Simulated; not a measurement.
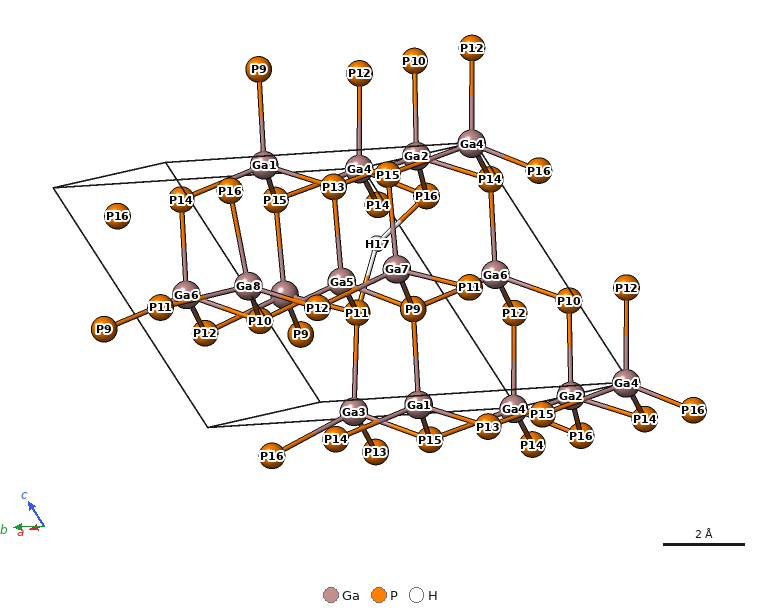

The structure as given in the input (ball-and-stick view of the cell of the calculation, seen at an oblique angle; bonded neighbours outside the cell are drawn too; atoms are numbered from 1 in the order of the input). An atom can appear more than once, as a periodic image.

## Ga8P8H: nudged elastic band (part 1 of 2)

The run: nudged elastic band of Ga8P8H (defect cell, 17 atoms in the cell). Method and program: DFT PBE, scalar-relativistic, plane waves, PAW, no spin polarisation.

The structure derives from a Materials Project entry. It belongs to a series of runs on one base structure; here: climbing-image band for the jump of H by 1.11 A. Figures and captions count atoms from 1; the log counts them from 0 in places.

### Input
```yaml
crystal:
  lattice:
    - [0.0, 5.5051169748, -5.5051169748]
    - [5.5051169748, 5.5051169748, 0.0]
    - [5.5051169748, 0.0, -5.5051169748]
  atoms:
    - { symbol: Ga, position: [0.5011458752, 0.499235312, -0.0007607805] }
    - { symbol: Ga, position: [0.4923666318, 0.0115321146, -0.0047490995] }
    - { symbol: Ga, position: [0.9769922702, 0.5234055732, 0.0233777984] }
    - { symbol: Ga, position: [1.0016137815, 0.0115212101, -0.0047344057] }
    - { symbol: Ga, position: [0.4924479716, 0.4952054997, 0.5115111502] }
    - { symbol: Ga, position: [0.4997595096, 0.0006137652, 0.5006002719] }
    - { symbol: Ga, position: [1.0016005693, 0.4952186001, 0.511500784] }
    - { symbol: Ga, position: [1.0162897441, -0.0158815891, 0.4840389241] }
    - { symbol: P, position: [0.375381631, 0.3745212945, 0.3754813198] }
    - { symbol: P, position: [0.3869449772, 0.8692625552, 0.3692865865] }
    - { symbol: P, position: [0.8648829045, 0.3602830006, 0.4107159379] }
    - { symbol: P, position: [0.8752404904, 0.8692653618, 0.3692903216] }
    - { symbol: P, position: [0.3576604395, 0.384258475, 0.8842162254] }
    - { symbol: P, position: [0.3753834312, 0.8754787055, 0.8745186802] }
    - { symbol: P, position: [0.8746308178, 0.3842562119, 0.8842145433] }
    - { symbol: P, position: [0.8648139366, 0.9109506702, 0.8601849376] }
    - { symbol: H, position: [0.8216879132, 0.1783660858, 0.6790017801] }
basis:
  ecutwfc: 420
  xc_grid: 2
kpoints:
  mp_grid: { grid: [2, 2, 2], shift: [0.0, 0.0, 0.0] }
hamiltonian:
  xc: pbe
scf:
  occupations: { method: gaussian, width: 0.02 }
output:
  forces: true
neb:
  images: 3
  f_tol: 0.05
  max_iterations: 70
  order_check: false
  final_atoms:
    - { symbol: Ga, position: [0.511500784, 0.4952186001, 0.0016005693] }
    - { symbol: Ga, position: [0.4840389241, -0.0158815891, 0.0162897441] }
    - { symbol: Ga, position: [1.0233777984, 0.5234055732, -0.0230077298] }
    - { symbol: Ga, position: [0.9952655943, 0.0115212101, 0.0016137815] }
    - { symbol: Ga, position: [0.5115111502, 0.4952054997, 0.4924479716] }
    - { symbol: Ga, position: [0.5006002719, 0.0006137652, 0.4997595096] }
    - { symbol: Ga, position: [0.9992392195, 0.499235312, 0.5011458752] }
    - { symbol: Ga, position: [0.9952509005, 0.0115321146, 0.4923666318] }
    - { symbol: P, position: [0.3754813198, 0.3745212945, 0.375381631] }
    - { symbol: P, position: [0.3692865865, 0.8692625552, 0.3869449772] }
    - { symbol: P, position: [0.8842162254, 0.384258475, 0.3576604395] }
    - { symbol: P, position: [0.8745186802, 0.8754787055, 0.3753834312] }
    - { symbol: P, position: [0.4107159379, 0.3602830006, 0.8648829045] }
    - { symbol: P, position: [0.3692903216, 0.8692653618, 0.8752404904] }
    - { symbol: P, position: [0.8842145433, 0.3842562119, 0.8746308178] }
    - { symbol: P, position: [0.8601849376, 0.9109506702, 0.8648139366] }
    - { symbol: H, position: [0.6790017801, 0.1783660858, 0.8216879132] }
```

Run on 4 threads of Arm Neoverse V1, 24 GiB of memory available, shared host.

Run as:
```bash
dft run input.yaml --threads 4 --pin off --max-ram 10240MiB --backend cpu --events-out ev --progress --plain --runs-dir out
```

### What the program printed
```
Warning: neb: disabling space-group detection — the band's intermediate images generally break the endpoint symmetry, so no spatial operation reduces the k-mesh or symmetrises the density, except that a semilocal band can use its path's symmetry ahead of convergence; time reversal is kept, so that k and −k are solved as one point where they differ and the mesh holds both, and exact exchange and, on two spinor components, a DFT+U term hold to it where the run has them: on two components no moment then forms, and a state that bears one, which a typed moment (crystal.atoms[].spin; refused beside efield: under a hybrid functional) reaches, can lie lower, under hf by electronvolts; crystal.symmetry.detect: false (a key that needs symmetry detection or time reversal refuses this as the deck is read) with time_reversal: false beside it drops time reversal too
Engine: dft, aarch64-unknown-linux-gnu
Pseudopotentials: kind: paw
Pseudopotential: Ga, paw, valence charge 13, recommended cutoff 420 eV (normal), Ga.paw
Pseudopotential: P, paw, valence charge 5, recommended cutoff 420 eV (normal), P.paw
Pseudopotential: H, paw, valence charge 1, recommended cutoff 420 eV (normal), H.paw
Functional definition: PBE
  parameter kappa = 0.804
  parameter beta = 0.06672455060314922
  exchange = pbe_x(kappa = kappa, mu = beta*pi^2/3)
  correlation = pbe_c(beta = beta)
parallel-image band execution: 3 concurrent image workers
NEB image 0
Crystal: 17 atoms, lattice volume = 333.680 Å³
Basis set: ecut = 420 eV, 6423 PW (Γ), exchange–correlation on 108×108×108 points (8 copies of the dense FFT grid, shifted against one another)
Bands: 90, of which v1, the nominal top of the filled ones, is band 73 counted from 1 (72 counted from 0)
Symmetry: 1 space group operations
k-points: 8
Non-local potential: Ga, projectors of the file, l = 0: 2, l = 1: 2, l = 2: 3, l = 3: 1
Non-local potential: P, projectors of the file, l = 0: 2, l = 1: 2, l = 2: 2
Non-local potential: H, projectors of the file, l = 0: 2, l = 1: 1
PAW form: soft (Blöchl's): semilocal exchange-correlation on the pseudo side does not see the compensation charge
PAW one-centre angular grid: Ga, 590 points (default); XC on 64 Gauss nodes
PAW one-centre angular grid: P, 110 points (default); XC on 64 Gauss nodes
PAW one-centre angular grid: H, 110 points (default); XC on 64 Gauss nodes
Initial density: superposition of atomic densities (neutral atoms: chi_scale 0, normalization atom), corrected by the library's trained network
Initial wavefunctions: pseudopotential atomic-orbital guess
Functional: x = pbe(κ = 0.804, μ = 0.2195149727645171), c = pbe(β = 0.06672455060314922)
SCF iter   1: F=—  HF=-36329.593303 eV  |F-HF|=—  |Δ(HF+E_count)|=         —  Δρ=3.68e-3  dr2=9.97e-2  ethr=1.77e-3  ⟨swp⟩=8.0  Hψ=2989  notcnv=0  defer=18
preconditioner: auto → Resta (q_TF=auto, 2.374 Å⁻¹)  ε∞=4.1  [insulator: Δε(μ)=0.799 eV  Ē_g=13.904 eV  σ=0.020 eV  W_gap=1.00  n_scr=64 (ndim 8)  ℏωp=24.5 eV  f_vac=0.013  D(μ)=0.00/eV (n_scr^D=0)  ε∞_Penn≈4.1]
SCF iter   2: F=—  HF=-36329.553255 eV  |F-HF|=—  |Δ(HF+E_count)|=   4.00e-2  Δρ=1.82e-3  dr2=2.44e-2  ethr=6.88e-5  ⟨swp⟩=3.0  Hψ=1109  notcnv=0  defer=77
SCF iter   3: F=—  HF=-36329.547767 eV  |F-HF|=—  |Δ(HF+E_count)|=   5.49e-3  Δρ=9.37e-4  dr2=2.47e-3  ethr=1.68e-5  ⟨swp⟩=2.9  Hψ=1316  notcnv=0  defer=77
SCF iter   4: F=—  HF=-36329.545671 eV  |F-HF|=—  |Δ(HF+E_count)|=   2.10e-3  Δρ=2.83e-4  dr2=4.25e-4  ethr=1.70e-6  ⟨swp⟩=2.0  Hψ=1263  notcnv=0  defer=77
SCF iter   5: F=—  HF=-36329.545687 eV  |F-HF|=—  |Δ(HF+E_count)|=   1.65e-5  Δρ=9.75e-5  dr2=4.21e-5  ethr=2.93e-7  ⟨swp⟩=2.2  Hψ=933  notcnv=0  defer=77
SCF iter   6: F=—  HF=-36329.545670 eV  |F-HF|=—  |Δ(HF+E_count)|=   1.71e-5  Δρ=2.51e-5  dr2=2.41e-6  ethr=2.91e-8  ⟨swp⟩=2.4  Hψ=1225  notcnv=0  defer=77
SCF iter   7: F=—  HF=-36329.545673 eV  |F-HF|=—  |Δ(HF+E_count)|=   2.56e-6  Δρ=2.27e-5  dr2=1.21e-6  ethr=1.66e-9  ⟨swp⟩=2.2  Hψ=1225  notcnv=0  defer=77
SCF iter   8: F=-36329.545672 eV  HF=-36329.545672 eV  |F-HF|=4.55e-8  |Δ(HF+E_count)|=   7.85e-7  Δρ=4.20e-6  dr2=5.29e-8  ethr=6.90e-11  ⟨swp⟩=3.9  Hψ=3003  notcnv=0
SCF 1 converged in 8 iterations: F = -36329.545672 eV  dr2 = 5.29e-8
  greatest PAW one-centre occupation: 0.995 electrons in one spin orbital (limit 2), on the Ga atom at site 7 (counted from 0), in its partial waves of l = 2
NSCF: frozen V_eff on 8 k-points
NEB image 4
SCF iter   1: F=—  HF=-36329.593112 eV  |F-HF|=—  |Δ(HF+E_count)|=         —  Δρ=3.68e-3  dr2=9.98e-2  ethr=1.77e-3  ⟨swp⟩=8.2  Hψ=2989  notcnv=0  defer=18
SCF iter   2: F=—  HF=-36329.553242 eV  |F-HF|=—  |Δ(HF+E_count)|=   3.99e-2  Δρ=1.82e-3  dr2=2.44e-2  ethr=6.88e-5  ⟨swp⟩=3.0  Hψ=1118  notcnv=0  defer=77
SCF iter   3: F=—  HF=-36329.547775 eV  |F-HF|=—  |Δ(HF+E_count)|=   5.47e-3  Δρ=9.38e-4  dr2=2.47e-3  ethr=1.68e-5  ⟨swp⟩=2.8  Hψ=1310  notcnv=0  defer=77
SCF iter   4: F=—  HF=-36329.545675 eV  |F-HF|=—  |Δ(HF+E_count)|=   2.10e-3  Δρ=2.84e-4  dr2=4.26e-4  ethr=1.71e-6  ⟨swp⟩=2.0  Hψ=1262  notcnv=0  defer=77
SCF iter   5: F=—  HF=-36329.545686 eV  |F-HF|=—  |Δ(HF+E_count)|=   1.12e-5  Δρ=9.73e-5  dr2=4.22e-5  ethr=2.94e-7  ⟨swp⟩=2.2  Hψ=933  notcnv=0  defer=77
SCF iter   6: F=—  HF=-36329.545670 eV  |F-HF|=—  |Δ(HF+E_count)|=   1.59e-5  Δρ=2.52e-5  dr2=2.44e-6  ethr=2.91e-8  ⟨swp⟩=2.4  Hψ=1226  notcnv=0  defer=77
SCF iter   7: F=—  HF=-36329.545673 eV  |F-HF|=—  |Δ(HF+E_count)|=   2.56e-6  Δρ=2.26e-5  dr2=1.19e-6  ethr=1.68e-9  ⟨swp⟩=2.2  Hψ=1225  notcnv=0  defer=77
SCF iter   8: F=-36329.545672 eV  HF=-36329.545672 eV  |F-HF|=4.66e-8  |Δ(HF+E_count)|=   7.58e-7  Δρ=4.22e-6  dr2=5.50e-8  ethr=6.90e-11  ⟨swp⟩=3.9  Hψ=3006  notcnv=0
SCF 2 converged in 8 iterations: F = -36329.545672 eV  dr2 = 5.50e-8
[... from here on the iterations of each SCF are left out, up to the last one ...]
NSCF: frozen V_eff on 8 k-points
NEB end point (image 0): max|allowed force component| = 1.401e-3 eV/Å (the criterion of neb.relax_end_points is 1.000e-2)
NEB end point (image 4): max|allowed force component| = 1.399e-3 eV/Å (the criterion of neb.relax_end_points is 1.000e-2)
NEB image 1
preconditioner: auto → Resta (q_TF=auto, 2.374 Å⁻¹)  ε∞=4.1  [insulator: Δε(μ)=0.316 eV  Ē_g=13.901 eV  σ=0.020 eV  W_gap=1.00  n_scr=64 (ndim 8)  ℏωp=24.5 eV  f_vac=0.014  D(μ)=0.00/eV (n_scr^D=0)  ε∞_Penn≈4.1]
SCF 3 converged in 8 iterations: F = -36329.470909 eV  dr2 = 5.79e-8
NEB image 2
preconditioner: auto → LDOS  [metal: Δε(μ)=0.000 eV  Ē_g=13.899 eV  σ=0.020 eV  W_gap=0.00  n_scr=64 (ndim 8)  ℏωp=24.5 eV  f_vac=0.015  D(μ)=14.10/eV (n_scr^D=112)  β→1.0]
SCF 4 converged in 20 iterations: F = -36329.373817 eV  dr2 = 7.03e-8
NEB image 3
SCF 5 converged in 8 iterations: F = -36329.470909 eV  dr2 = 5.85e-8
NEB iter   1: max|band force component| = 6.126e-1 eV/Å  barrier→ = 0.1719 eV  barrier← = 0.1719 eV  Δτ_max = 0.1520 Å  (52 SCF iters)
NEB image 1
Initial density: handed on by an earlier stage of this run
Initial wavefunctions: those handed on with the density
preconditioner: auto → Resta (q_TF=auto, 2.374 Å⁻¹)  ε∞=4.1  [insulator: Δε(μ)=0.170 eV  Ē_g=13.926 eV  σ=0.020 eV  W_gap=1.00  n_scr=64 (ndim 8)  ℏωp=24.5 eV  f_vac=0.014  D(μ)=0.00/eV (n_scr^D=0)  ε∞_Penn≈4.1]
SCF 6 converged in 7 iterations: F = -36329.498792 eV  dr2 = 1.02e-8
NEB image 2
preconditioner: auto → LDOS  [metal: Δε(μ)=0.000 eV  Ē_g=13.926 eV  σ=0.020 eV  W_gap=0.00  n_scr=64 (ndim 8)  ℏωp=24.5 eV  f_vac=0.014  D(μ)=14.10/eV (n_scr^D=112)  β→1.0]
SCF 7 converged in 17 iterations: F = -36329.483656 eV  dr2 = 4.85e-8
NEB image 3
SCF 8 converged in 7 iterations: F = -36329.498792 eV  dr2 = 1.06e-8
NEB iter   2: max|band force component| = 5.866e-1 eV/Å  barrier→ = 0.0620 eV  barrier← = 0.0620 eV  Δτ_max = 0.1994 Å  (31 SCF iters)
[... from here on the SCF iterations and repeated set-up lines of each step are left out, up to the last step ...]
NEB image 1
SCF 9 converged in 13 iterations: F = -36329.504813 eV  dr2 = 6.53e-8
NEB image 2
SCF 10 converged in 24 iterations: F = -36329.305154 eV  dr2 = 2.16e-8
NEB image 3
SCF 11 converged in 13 iterations: F = -36329.504813 eV  dr2 = 6.49e-8
NEB iter   3: max|band force component| = 1.920e0 eV/Å  barrier→ = 0.2405 eV  barrier← = 0.2405 eV  Δτ_max = 0.0992 Å  (50 SCF iters)
NEB image 1
SCF 12 converged in 15 iterations: F = -36329.524853 eV  dr2 = 5.19e-8
NEB image 2
SCF 13 converged in 16 iterations: F = -36329.544114 eV  dr2 = 7.32e-8
NEB image 3
SCF 14 converged in 15 iterations: F = -36329.524853 eV  dr2 = 5.17e-8
NEB iter   4: max|band force component| = 2.819e-1 eV/Å  barrier→ = 0.0208 eV  barrier← = 0.0208 eV  CI = image 3  Δτ_max = 0.1293 Å  (46 SCF iters)
NEB image 1
SCF 15 converged in 15 iterations: F = -36329.542797 eV  dr2 = 6.05e-8
NEB image 2
SCF 16 converged in 7 iterations: F = -36329.557927 eV  dr2 = 1.70e-8
NEB image 3
SCF 17 converged in 8 iterations: F = -36329.534129 eV  dr2 = 1.93e-8
NEB iter   5: max|band force component| = 1.503e-1 eV/Å  barrier→ = 0.0115 eV  barrier← = 0.0115 eV  CI = image 3  Δτ_max = 0.0567 Å  (30 SCF iters)
NEB image 1
SCF 18 converged in 6 iterations: F = -36329.547067 eV  dr2 = 7.38e-8
NEB image 2
SCF 19 converged in 6 iterations: F = -36329.562717 eV  dr2 = 2.40e-8
NEB image 3
SCF 20 converged in 6 iterations: F = -36329.534448 eV  dr2 = 4.40e-8
NEB iter   6: max|band force component| = 6.699e-2 eV/Å  barrier→ = 0.0112 eV  barrier← = 0.0112 eV  CI = image 3  Δτ_max = 0.0390 Å  (18 SCF iters)
NEB image 1
SCF 21 converged in 5 iterations: F = -36329.544830 eV  dr2 = 7.72e-8
NEB image 2
SCF 22 converged in 5 iterations: F = -36329.560678 eV  dr2 = 6.16e-8
NEB image 3
SCF 23 converged in 6 iterations: F = -36329.528395 eV  dr2 = 3.77e-8
NEB iter   7: max|band force component| = 1.495e-1 eV/Å  barrier→ = 0.0173 eV  barrier← = 0.0173 eV  CI = image 3  Δτ_max = 0.0363 Å  (16 SCF iters)
NEB image 1
SCF 24 converged in 7 iterations: F = -36329.542913 eV  dr2 = 4.92e-8
NEB image 2
SCF 25 converged in 5 iterations: F = -36329.557604 eV  dr2 = 5.03e-8
NEB image 3
SCF 26 converged in 17 iterations: F = -36329.521755 eV  dr2 = 8.34e-8
NEB iter   8: max|band force component| = 1.007e-1 eV/Å  barrier→ = 0.0239 eV  barrier← = 0.0239 eV  CI = image 3  Δτ_max = 0.0226 Å  (29 SCF iters)
NEB image 1
SCF 27 converged in 5 iterations: F = -36329.541583 eV  dr2 = 5.80e-8
NEB image 2
SCF 28 converged in 5 iterations: F = -36329.555888 eV  dr2 = 1.09e-8
NEB image 3
SCF 29 converged in 16 iterations: F = -36329.524014 eV  dr2 = 9.66e-8
NEB iter   9: max|band force component| = 9.768e-2 eV/Å  barrier→ = 0.0217 eV  barrier← = 0.0217 eV  CI = image 3  Δτ_max = 0.0239 Å  (26 SCF iters)
NEB image 1
SCF 30 converged in 5 iterations: F = -36329.543468 eV  dr2 = 2.59e-8
NEB image 2
SCF 31 converged in 4 iterations: F = -36329.558045 eV  dr2 = 5.95e-8
NEB image 3
SCF 32 converged in 13 iterations: F = -36329.523616 eV  dr2 = 9.67e-8
NEB iter  10: max|band force component| = 8.722e-2 eV/Å  barrier→ = 0.0221 eV  barrier← = 0.0221 eV  CI = image 3  Δτ_max = 0.0107 Å  (22 SCF iters)
NEB image 1
preconditioner: auto → LDOS  [insulator: Δε(μ)=0.056 eV  Ē_g=13.930 eV  σ=0.020 eV  W_gap=0.95  n_scr=64 (ndim 8)  ℏωp=24.5 eV  f_vac=0.014  D(μ)=2.18/eV (n_scr^D=8)  ε∞_Penn≈4.1  β→1.0]
SCF 33 converged in 4 iterations: F = -36329.542661 eV  dr2 = 6.42e-8
NEB image 2
preconditioner: auto → Resta (q_TF=auto, 2.374 Å⁻¹)  ε∞=4.1  [insulator: Δε(μ)=0.097 eV  Ē_g=13.935 eV  σ=0.020 eV  W_gap=1.00  n_scr=64 (ndim 8)  ℏωp=24.5 eV  f_vac=0.015  D(μ)=0.04/eV (n_scr^D=0)  ε∞_Penn≈4.1]
SCF 34 converged in 4 iterations: F = -36329.557157 eV  dr2 = 3.45e-8
NEB image 3
iter 1 solved again at ethr=8.76e-7 eV; its pass at ethr=3.10e-3 eV (dr2=1.27e-3 eV) is discarded
SCF iter   1: F=—  HF=-36329.523779 eV  |F-HF|=—  |Δ(HF+E_count)|=         —  Δρ=5.41e-4  dr2=1.28e-3  ethr=8.76e-7  ⟨swp⟩=3.5  Hψ=2478  notcnv=0
preconditioner: auto → LDOS  [metal: Δε(μ)=0.008 eV  Ē_g=13.929 eV  σ=0.020 eV  W_gap=0.22  n_scr=64 (ndim 8)  ℏωp=24.5 eV  f_vac=0.014  D(μ)=13.57/eV (n_scr^D=112)  β→1.0]
SCF iter   2: F=—  HF=-36329.523681 eV  |F-HF|=—  |Δ(HF+E_count)|=   9.81e-5  Δρ=2.60e-4  dr2=3.76e-4  ethr=8.76e-7  ⟨swp⟩=2.0  Hψ=1013  notcnv=0
SCF iter   3: F=—  HF=-36329.523625 eV  |F-HF|=—  |Δ(HF+E_count)|=   5.52e-5  Δρ=1.72e-4  dr2=2.42e-4  ethr=2.60e-7  ⟨swp⟩=2.0  Hψ=989  notcnv=0
SCF iter   4: F=—  HF=-36329.523604 eV  |F-HF|=—  |Δ(HF+E_count)|=   2.19e-5  Δρ=1.42e-4  dr2=1.22e-4  ethr=1.67e-7  ⟨swp⟩=2.0  Hψ=848  notcnv=0
SCF iter   5: F=—  HF=-36329.523593 eV  |F-HF|=—  |Δ(HF+E_count)|=   1.09e-5  Δρ=1.04e-4  dr2=6.39e-5  ethr=8.44e-8  ⟨swp⟩=2.5  Hψ=1096  notcnv=0
SCF iter   6: F=—  HF=-36329.523543 eV  |F-HF|=—  |Δ(HF+E_count)|=   5.01e-5  Δρ=6.58e-5  dr2=1.73e-5  ethr=4.41e-8  ⟨swp⟩=2.0  Hψ=970  notcnv=0
SCF iter   7: F=—  HF=-36329.523541 eV  |F-HF|=—  |Δ(HF+E_count)|=   1.83e-6  Δρ=4.66e-5  dr2=7.97e-6  ethr=1.19e-8  ⟨swp⟩=2.0  Hψ=1363  notcnv=0
SCF iter   8: F=—  HF=-36329.523541 eV  |F-HF|=—  |Δ(HF+E_count)|=   5.49e-8  Δρ=3.54e-5  dr2=5.17e-6  ethr=5.49e-9  ⟨swp⟩=2.0  Hψ=1257  notcnv=0
SCF iter   9: F=—  HF=-36329.523540 eV  |F-HF|=—  |Δ(HF+E_count)|=   4.01e-7  Δρ=2.79e-5  dr2=3.63e-6  ethr=3.56e-9  ⟨swp⟩=2.0  Hψ=1018  notcnv=0
SCF iter  10: F=—  HF=-36329.523540 eV  |F-HF|=—  |Δ(HF+E_count)|=   3.02e-7  Δρ=2.16e-5  dr2=2.43e-6  ethr=2.50e-9  ⟨swp⟩=2.4  Hψ=1330  notcnv=0
SCF iter  11: F=—  HF=-36329.523540 eV  |F-HF|=—  |Δ(HF+E_count)|=   2.65e-7  Δρ=1.53e-5  dr2=1.55e-6  ethr=1.68e-9  ⟨swp⟩=2.0  Hψ=1033  notcnv=0
SCF iter  12: F=—  HF=-36329.523540 eV  |F-HF|=—  |Δ(HF+E_count)|=   2.34e-7  Δρ=9.87e-6  dr2=6.70e-7  ethr=1.07e-9  ⟨swp⟩=2.0  Hψ=934  notcnv=0
SCF iter  13: F=—  HF=-36329.523539 eV  |F-HF|=—  |Δ(HF+E_count)|=   8.09e-8  Δρ=6.14e-6  dr2=2.72e-7  ethr=4.62e-10  ⟨swp⟩=2.0  Hψ=882  notcnv=0
SCF iter  14: F=—  HF=-36329.523539 eV  |F-HF|=—  |Δ(HF+E_count)|=   2.27e-8  Δρ=3.67e-6  dr2=1.14e-7  ethr=1.88e-10  ⟨swp⟩=2.0  Hψ=1310  notcnv=0
SCF iter  15: F=-36329.523539 eV  HF=-36329.523539 eV  |F-HF|=1.78e-8  |Δ(HF+E_count)|=   1.82e-8  Δρ=2.06e-6  dr2=3.35e-8  ethr=6.90e-11  ⟨swp⟩=5.0  Hψ=2431  notcnv=0
SCF 35 converged in 15 iterations: F = -36329.523539 eV  dr2 = 3.35e-8
NEB image 1
NSCF: frozen V_eff on 8 k-points
NEB image 2
NSCF: frozen V_eff on 8 k-points
NEB image 3
NSCF: frozen V_eff on 8 k-points
the band table was solved once a step of the walk had ended and its energy, with any forces and stress, was formed, with the checks that follow a solve (2975 applications of the Hamiltonian). They found nothing against the state; the energy, forces and stress were not computed again (output.eigenvalues in the input reference)
NEB iter  11: max|band force component| = 1.163e-2 eV/Å  barrier→ = 0.0221 eV  barrier← = 0.0221 eV  CI = image 3  Δτ_max = 0.0000 Å  (23 SCF iters)
```

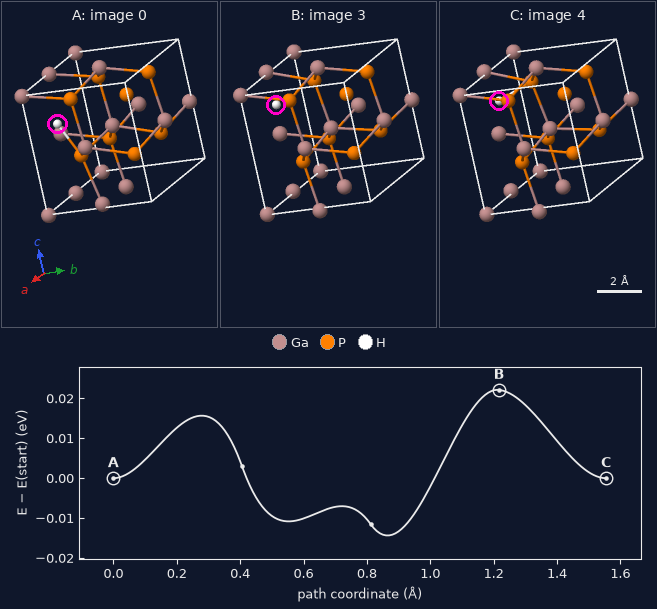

Images of the last band (counted from 0; ball-and-stick, reduced simulation cell, seen slightly off an axis), with the moving atom and its periodic copies ringed, above the energy along the path; the line is a cubic interpolation that uses the forces. The highest image is number 3, 0.022 eV above the start and 0.022 eV above the end (the climbing image); start and end have the same energy. The path is 1.55 Å long, and H17 moves most (1.11 Å). The band converged in 11 iterations.
